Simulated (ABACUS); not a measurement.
# Run report: NaCl, band-structure run

NaCl (Fm-3m, 2 atoms in the cell), computed with Kohn-Sham DFT of a periodic cell, revTPSS, SG15 ONCV 1.2 PBE, no spin polarisation (ABACUS 3.10.1).

The structure derives from a Materials Project entry. It belongs to a series of runs on one base structure; here: bands on the converged density.

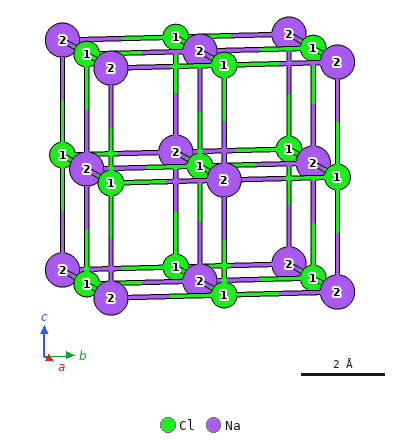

Figure 1. The structure as given in the input (ball-and-stick view of the cell 4 times as large as that of the calculation, set on its symmetry axes, seen slightly off an axis; atoms are numbered from 1 in the order of the input). Near neighbours in the crystal (not all of them lie inside the picture): Cl has 6 Na at 2.79 Å; Na has 6 Cl at 2.79 Å.

**The input**
```
INPUT_PARAMETERS
suffix              NaCl
calculation         nscf
basis_type          pw
pseudo_dir          ./
symmetry            -1
dft_functional      MGGA_X_REVTPSS+MGGA_C_REVTPSS
ecutwfc             103.0
pseudo_rcut         10
nspin               1
nbands              18
ks_solver           dav
smearing_method     fd
smearing_sigma      0.00367493
scf_thr             1e-08
scf_nmax            100
mixing_type         broyden
mixing_beta         0.7
mixing_tau          1
init_chg            file
pw_diag_thr         1e-07
out_band            1
kpar                4
```

**File STRU**
```
ATOMIC_SPECIES
Cl 35.4500 Cl_ONCV_PBE-1.2.upf
Na 22.9898 Na_ONCV_PBE-1.2.upf

LATTICE_CONSTANT
1.8897261246

LATTICE_VECTORS
0.0000000000 2.7940632177 2.7940632177
2.7940632177 0.0000000000 2.7940632177
2.7940632177 2.7940632177 0.0000000000

ATOMIC_POSITIONS
Cartesian

Cl
0.0
1
2.7940632177 2.7940632177 2.7940632177 1 1 1

Na
0.0
1
0.0000000000 0.0000000000 0.0000000000 1 1 1
```

**File KPT**
```
K_POINTS
12
Line
0.00000000 0.00000000 0.00000000 10 // G
0.50000000 0.00000000 0.50000000 10 // X
0.50000000 0.25000000 0.75000000 10 // W
0.37500000 0.37500000 0.75000000 10 // K
0.00000000 0.00000000 0.00000000 10 // G
0.50000000 0.50000000 0.50000000 10 // L
0.62500000 0.25000000 0.62500000 10 // U
0.50000000 0.25000000 0.75000000 10 // W
0.50000000 0.50000000 0.50000000 10 // L
0.37500000 0.37500000 0.75000000 1 // K
0.62500000 0.25000000 0.62500000 10 // U
0.50000000 0.00000000 0.50000000 1 // X
```

Run on 4 threads of Intel Xeon @ 2.50GHz (Skylake/Cascade Lake), 16 GiB of memory available, shared host.

Run as:
```bash
OMP_NUM_THREADS=1 mpirun -np 4 abacus > log
```

**Log**
```
ABACUS v3.10.1

               Atomic-orbital Based Ab-initio Computation at UStc

 ------------------------------------------------------------------------------------

 READING GENERAL INFORMATION
                           global_out_dir = OUT.NaCl/
                           global_in_card = INPUT
                               pseudo_dir = ./
                              orbital_dir =
                                    DSIZE = 4
                                    GSIZE = 1

 READING UNITCELL INFORMATION
                                    ntype = 2
                  lattice constant (Bohr) = 1.88973
              lattice constant (Angstrom) = 1

 READING ATOM TYPE 1
                               atom label = Cl
                      L=0, number of zeta = 1
                      L=1, number of zeta = 1
                      L=2, number of zeta = 1
             number of atom for this type = 1

 READING ATOM TYPE 2
                               atom label = Na
                      L=0, number of zeta = 1
                      L=1, number of zeta = 1
                      L=2, number of zeta = 1
             number of atom for this type = 1

                        TOTAL ATOM NUMBER = 2
CARTESIAN COORDINATES ( UNIT =       1.889726124600 Bohr ).
    atom                   x                   y                   z     mag                  vx                  vy                  vz
tauc_Cl1            2.7940632177        2.7940632177        2.7940632177  0.0000        0.0000000000        0.0000000000        0.0000000000
tauc_Na1            0.0000000000        0.0000000000        0.0000000000  0.0000        0.0000000000        0.0000000000        0.0000000000

                          Volume (Bohr^3) = 294.398
                             Volume (A^3) = 43.6253

 Lattice vectors: (Cartesian coordinate: in unit of a_0)
                   +0            +2.79406            +2.79406
             +2.79406                  +0            +2.79406
             +2.79406            +2.79406                  +0
 Reciprocal vectors: (Cartesian coordinate: in unit of 2 pi/a_0)
            -0.178951           +0.178951           +0.178951
            +0.178951           -0.178951           +0.178951
            +0.178951           +0.178951           -0.178951
 The esolver type has been set to : ksdft_pw

                PAO radial cut off (Bohr) = 10

 Read in pseudopotential file is Cl_ONCV_PBE-1.2.upf
                     pseudopotential type = NC
          exchange-correlation functional = PBE
                 nonlocal core correction = 0
                        valence electrons = 7
                                     lmax = 1
                           number of zeta = 0
                     number of projectors = 4
                           L of projector = 0
                           L of projector = 0
                           L of projector = 1
                           L of projector = 1
 XC functional updated to : MGGA_X_REVTPSS+MGGA_C_REVTPSS
          exchange-correlation functional = MGGA_X_REVTPSS+MGGA_C_REVTPSS
                PAO radial cut off (Bohr) = 10

 Read in pseudopotential file is Na_ONCV_PBE-1.2.upf
                     pseudopotential type = NC
          exchange-correlation functional = PBE
                 nonlocal core correction = 0
                        valence electrons = 9
                                     lmax = 1
                           number of zeta = 0
                     number of projectors = 4
                           L of projector = 0
                           L of projector = 0
                           L of projector = 1
                           L of projector = 1
 XC functional updated to : MGGA_X_REVTPSS+MGGA_C_REVTPSS
          exchange-correlation functional = MGGA_X_REVTPSS+MGGA_C_REVTPSS
     initial pseudo atomic orbital number = 0

 SETUP THE ELECTRONS NUMBER
            electron number of element Cl = 7
      total electron number of element Cl = 7
            electron number of element Na = 9
      total electron number of element Na = 9
            AUTOSET number of electrons:  = 16
                           occupied bands = 8
                                   NBANDS = 18
                                   NLOCAL = 18

%%%%%%%%%%%%%%%%%%%%%%%%%%%%%%%%%%%%%%%%%%%%%%%%%%%%%%%%%%%%%%%%%%%%%%%%%%%%%%%%%%%%%%%%%%%%%%%%%%%%%%%%%%
 Warning: the number of valence electrons in pseudopotential > 1 for Na: [Ne] 3s1
 Pseudopotentials with additional electrons can yield (more) accurate outcomes, but may be less efficient.
 If you're confident that your chosen pseudopotential is appropriate, you can safely ignore this warning.
%%%%%%%%%%%%%%%%%%%%%%%%%%%%%%%%%%%%%%%%%%%%%%%%%%%%%%%%%%%%%%%%%%%%%%%%%%%%%%%%%%%%%%%%%%%%%%%%%%%%%%%%%%

 SETUP THE PLANE WAVE BASIS
 energy cutoff for charge/potential (unit:Ry) = 412
            fft grid for charge/potential = [ 50, 50, 50 ]
                        fft grid division = [ 1, 1, 1 ]
        big fft grid for charge/potential = [ 50, 50, 50 ]
                                     nbxx = 125000
                                     nrxx = 125000

 SETUP PLANE WAVES FOR CHARGE/POTENTIAL
                    number of plane waves = 41559
                         number of sticks = 1585

 PARALLEL PW FOR CHARGE/POTENTIAL
     PROC   COLUMNS(POT)             PW
        1           1585          41559
 --------------- sum -------------------
        1           1585          41559
                            number of |g| = 390
                                  max |g| = 37.2432
                                  min |g| = 0

----------- Double Check Mixing Parameters Begin ------------
mixing_type: broyden
mixing_beta: 0.7
mixing_gg0: 1
mixing_gg0_min: 0.1
mixing_ndim: 8
----------- Double Check Mixing Parameters End ------------

 SETUP K-POINTS
                                    nspin = 1
                                   nkstot = 102
K-POINTS DIRECT COORDINATES
 KPOINTS    DIRECT_X    DIRECT_Y    DIRECT_Z  WEIGHT
       1  0.00000000  0.00000000  0.00000000  1.0000
       2  0.05000000  0.00000000  0.05000000  1.0000
       3  0.10000000  0.00000000  0.10000000  1.0000
       4  0.15000000  0.00000000  0.15000000  1.0000
       5  0.20000000  0.00000000  0.20000000  1.0000
       6  0.25000000  0.00000000  0.25000000  1.0000
       7  0.30000000  0.00000000  0.30000000  1.0000
       8  0.35000000  0.00000000  0.35000000  1.0000
       9  0.40000000  0.00000000  0.40000000  1.0000
      10  0.45000000  0.00000000  0.45000000  1.0000
      11  0.50000000  0.00000000  0.50000000  1.0000
      12  0.50000000  0.02500000  0.52500000  1.0000
      13  0.50000000  0.05000000  0.55000000  1.0000
      14  0.50000000  0.07500000  0.57500000  1.0000
      15  0.50000000  0.10000000  0.60000000  1.0000
      16  0.50000000  0.12500000  0.62500000  1.0000
      17  0.50000000  0.15000000  0.65000000  1.0000
      18  0.50000000  0.17500000  0.67500000  1.0000
      19  0.50000000  0.20000000  0.70000000  1.0000
      20  0.50000000  0.22500000  0.72500000  1.0000
      21  0.50000000  0.25000000  0.75000000  1.0000
      22  0.48750000  0.26250000  0.75000000  1.0000
      23  0.47500000  0.27500000  0.75000000  1.0000
      24  0.46250000  0.28750000  0.75000000  1.0000
      25  0.45000000  0.30000000  0.75000000  1.0000
      26  0.43750000  0.31250000  0.75000000  1.0000
      27  0.42500000  0.32500000  0.75000000  1.0000
      28  0.41250000  0.33750000  0.75000000  1.0000
      29  0.40000000  0.35000000  0.75000000  1.0000
      30  0.38750000  0.36250000  0.75000000  1.0000
[... 72 further k points ...]

           k-point number in this process = 26
       minimum distributed K point number = 25

[... K-POINTS CARTESIAN COORDINATES: 26 rows ...]

[... K-POINTS DIRECT COORDINATES: 26 rows ...]

 SETUP PLANE WAVES FOR WAVE FUNCTIONS
     energy cutoff for wavefunc (unit:Ry) = 103
              fft grid for wave functions = [ 50, 50, 50 ]
                    number of plane waves = 6231
                         number of sticks = 439

 PARALLEL PW FOR WAVE FUNCTIONS
     PROC   COLUMNS(POT)             PW
        1            439           6231
 --------------- sum -------------------
        1            439           6231

 SETUP NONLOCAL PSEUDOPOTENTIALS IN PLANE WAVE BASIS
 Cl non-local projectors:
 projector 1 L=0
 projector 2 L=0
 projector 3 L=1
 projector 4 L=1
 Na non-local projectors:
 projector 1 L=0
 projector 2 L=0
 projector 3 L=1
 projector 4 L=1
      TOTAL NUMBER OF NONLOCAL PROJECTORS = 16

 Init Non-Local PseudoPotential table :
 Init Non-Local-Pseudopotential done.

                                     npwx = 5218

 -------------------------------------------
 NONSELF-CONSISTENT
 -------------------------------------------
                                 init_chg = file
 try to read charge from file
 Read in the charge density: OUT.NaCl//NaCl-CHARGE-DENSITY.restart
 try to read kinetic energy density from file
 Read in the kinetic energy density: OUT.NaCl//NaCl-TAU-DENSITY.restart

 PW ALGORITHM --------------- ION=   1  ELEC=   1--------------------------------

 k(1/102) Iter steps (avg)=11 threshold=1e-07

 k(2/102) Iter steps (avg)=11 threshold=1e-07

 k(3/102) Iter steps (avg)=12 threshold=1e-07

 k(4/102) Iter steps (avg)=13 threshold=1e-07

 k(5/102) Iter steps (avg)=13 threshold=1e-07

 k(6/102) Iter steps (avg)=16 threshold=1e-07
 k(7/102) Iter steps (avg)=19 threshold=1e-07
 k(8/102) Iter steps (avg)=20 threshold=1e-07

 k(9/102) Iter steps (avg)=20 threshold=1e-07
 k(10/102) Iter steps (avg)=28 threshold=1e-07

 k(11/102) Iter steps (avg)=22 threshold=1e-07
 k(12/102) Iter steps (avg)=21 threshold=1e-07
 k(13/102) Iter steps (avg)=20 threshold=1e-07
 k(14/102) Iter steps (avg)=19 threshold=1e-07
 k(15/102) Iter steps (avg)=22 threshold=1e-07
 k(16/102) Iter steps (avg)=20 threshold=1e-07
 k(17/102) Iter steps (avg)=21 threshold=1e-07
 k(18/102) Iter steps (avg)=22 threshold=1e-07
 k(19/102) Iter steps (avg)=21 threshold=1e-07
 k(20/102) Iter steps (avg)=24 threshold=1e-07
 k(21/102) Iter steps (avg)=23 threshold=1e-07
 k(22/102) Iter steps (avg)=24 threshold=1e-07
 k(23/102) Iter steps (avg)=22 threshold=1e-07
 k(24/102) Iter steps (avg)=22 threshold=1e-07
 k(25/102) Iter steps (avg)=21 threshold=1e-07
 k(26/102) Iter steps (avg)=22 threshold=1e-07
[... levels at 26 k points of this process ...]

 Density error is 0.00000000000
                          Error Threshold = 1.00000000000e-07
----------------------------------------------------------
     Energy           Rydberg                 eV
----------------------------------------------------------
 E_KohnSham     -115.5443172338      -1572.0610858993
 E_KS(sigma->0) -115.5443172338      -1572.0610858993
 E_Harris       -115.5443172338      -1572.0610858993
 E_band         -17.1152127862       -232.8644163754
 E_one_elec     -62.5511619019       -851.0522183869
 E_Hartree      34.8433199495        474.0676885504
 E_xc           -18.3917373004       -250.2324234039
 E_Ewald        -69.4447379810       -944.8441326589
 E_entropy(-TS) 0.0000000000         0.0000000000
 E_descf        0.0000000000         0.0000000000
 E_exx          0.0000000000         0.0000000000
 E_Fermi        0.3191533370         4.3423039185
----------------------------------------------------------

 charge density convergence is achieved
 final etot is -1572.0610859 eV
 EFERMI = 4.3423039185 eV

 STATE ENERGY(eV) AND OCCUPATIONS    NSPIN == 1
 1/26 kpoint (Cartesian) = 0.0000 0.0000 0.0000 (5065 pws)
       1       -47.8603      0.0196078
       2       -19.4927      0.0196078
       3       -19.4927      0.0196078
       4       -19.4927      0.0196078
       5       -11.6858      0.0196078
       6        1.30280      0.0196078
       7        1.30280      0.0196078
       8        1.30280      0.0196078
       9        6.85108    3.17332e-24
      10        12.8908    1.10012e-76
      11        12.8908    1.10012e-76
      12        12.8908    1.10012e-76
      13        15.2906        0.00000
      14        15.2906        0.00000
      15        16.2924        0.00000
      16        19.2949        0.00000
      17        19.2949        0.00000
      18        19.2949        0.00000

 2/26 kpoint (Cartesian) = 0.0000 0.017895 0.0000 (5125 pws)
       1       -47.8603      0.0196078
       2       -19.4936      0.0196078
       3       -19.4930      0.0196078
       4       -19.4930      0.0196078
       5       -11.6744      0.0196078
       6        1.22822      0.0196078
       7        1.28515      0.0196078
       8        1.28515      0.0196078
       9        6.96964    2.96260e-25
      10        12.6865    6.54134e-75
      11        12.9550    3.04289e-77
      12        12.9550    3.04289e-77
      13        15.0900        0.00000
      14        15.3275        0.00000
      15        16.5890        0.00000
      16        19.3636        0.00000
      17        19.3636        0.00000
      18        19.4770        0.00000

 3/26 kpoint (Cartesian) = 0.0000 0.035790 0.0000 (5141 pws)
       1       -47.8602      0.0196078
       2       -19.4959      0.0196078
       3       -19.4936      0.0196078
       4       -19.4936      0.0196078
       5       -11.6417      0.0196078
       6        1.02801      0.0196078
       7        1.23468      0.0196078
       8        1.23468      0.0196078
       9        7.29958    4.03503e-28
      10        12.2174    7.76020e-71
      11        13.1440    6.95192e-79
      12        13.1440    6.95191e-79
      13        14.5845        0.00000
      14        15.4371        0.00000
      15        17.3348        0.00000
      16        19.5696        0.00000
      17        19.5696        0.00000
      18        19.9454        0.00000

 4/26 kpoint (Cartesian) = 0.0000 0.053685 0.0000 (5157 pws)
       1       -47.8601      0.0196078
       2       -19.4993      0.0196078
       3       -19.4946      0.0196078
       4       -19.4946      0.0196078
       5       -11.5915      0.0196078
       6       0.754707      0.0196078
       7        1.15811      0.0196078
       8        1.15811      0.0196078
       9        7.78014    2.70264e-32
      10        11.6748    4.00841e-66
      11        13.4469    1.62514e-81
      12        13.4469    1.62514e-81
      13        13.9415    8.21391e-86
      14        15.6161        0.00000
      15        18.3369        0.00000
      16        19.9116        0.00000
      17        19.9116        0.00000
      18        20.5823        0.00000

 5/26 kpoint (Cartesian) = 0.0000 0.071580 0.0000 (5185 pws)
       1       -47.8599      0.0196078
       2       -19.5032      0.0196078
       3       -19.4959      0.0196078
       4       -19.4959      0.0196078
       5       -11.5297      0.0196078
       6       0.460445      0.0196078
       7        1.06494      0.0196078
       8        1.06494      0.0196078
       9        8.33946    3.74616e-37
      10        11.1512    1.41524e-61
      11        13.2911    3.66817e-80
      12        13.8484    5.29004e-85
      13        13.8484    5.29002e-85
      14        15.8583        0.00000
      15        19.4994        0.00000
      16        20.3809        0.00000
      17        20.3809        0.00000
      18        21.3226        0.00000

 6/26 kpoint (Cartesian) = 0.0000 0.089475 0.0000 (5201 pws)
       1       -47.8597      0.0196078
       2       -19.5070      0.0196078
       3       -19.4972      0.0196078
       4       -19.4972      0.0196078
       5       -11.4632      0.0196078
       6       0.183348      0.0196078
       7       0.965636      0.0196078
       8       0.965636      0.0196078
       9        8.89566    5.52719e-42
      10        10.6847    1.59568e-57
      11        12.7393    2.27687e-75
      12        14.3309    3.40999e-89
      13        14.3309    3.40999e-89
      14        16.1533        0.00000
      15        20.7782        0.00000
      16        20.9353        0.00000
      17        20.9353        0.00000
      18        22.1134        0.00000

[... levels at 20 further k points ...]

 --------------------------------------------
 !FINAL_ETOT_IS -1572.061085899348 eV
 --------------------------------------------

 Output bands in file: OUT.NaCl/BANDS_1.dat
```

**Standard output**
```
ABACUS v3.10.1

               Atomic-orbital Based Ab-initio Computation at UStc

 dft_functional readin is: MGGA_X_REVTPSS+MGGA_C_REVTPSS
 dft_functional in pseudopot file is: PBE
 Please make sure this is what you need
 dft_functional readin is: MGGA_X_REVTPSS+MGGA_C_REVTPSS
 dft_functional in pseudopot file is: PBE
 Please make sure this is what you need

%%%%%%%%%%%%%%%%%%%%%%%%%%%%%%%%%%%%%%%%%%%%%%%%%%%%%%%%%%%%%%%%%%%%%%%%%%%%%%%%%%%%%%%%%%%%%%%%%%%%%%%%%
 Warning: the number of valence electrons in pseudopotential > 1 for Na: [Ne] 3s1
 Pseudopotentials with additional electrons can yield (more) accurate outcomes, but may be less efficient.
 If you're confident that your chosen pseudopotential is appropriate, you can safely ignore this warning.
%%%%%%%%%%%%%%%%%%%%%%%%%%%%%%%%%%%%%%%%%%%%%%%%%%%%%%%%%%%%%%%%%%%%%%%%%%%%%%%%%%%%%%%%%%%%%%%%%%%%%%%%%

 UNIFORM GRID DIM        : 50 * 50 * 50
 UNIFORM GRID DIM(BIG)   : 50 * 50 * 50
func,idMGGA_X_REVTPSS 212
func,idMGGA_C_REVTPSS 241
 ---------------------------------------------------------
 ---------------------------------------------------------
 SPIN    KPOINTS         PROCESSORS  THREADS
 1       102             4           4
 ---------------------------------------------------------
 Use plane wave basis
 ---------------------------------------------------------
 ELEMENT NATOM       XC
 Cl      1
 Na      1
 ---------------------------------------------------------
 Initial plane wave basis and FFT box
 ---------------------------------------------------------
 -------------------------------------------
 NONSELF-CONSISTENT :
 -------------------------------------------
 START CHARGE      : file
 ITER       ETOT/eV          EDIFF/eV         DRHO         DKIN     TIME/s
 DA1     -1.57206109e+03   0.00000000e+00   0.0000e+00   0.0000e+00  80.01
```

**Key numbers**

| quantity | value |
| --- | --- |
| outcome | converged |
| space group (tolerance 0.01 Å) | Fm-3m (225) |
| electrons treated | 16 |
| Fermi energy of the self-consistent step | 3.916 eV |
| gap on the band path | 5.55 eV |
| wall time | 81 s (CPU time 5.4 min) |
| peak memory | 0.56 GiB |
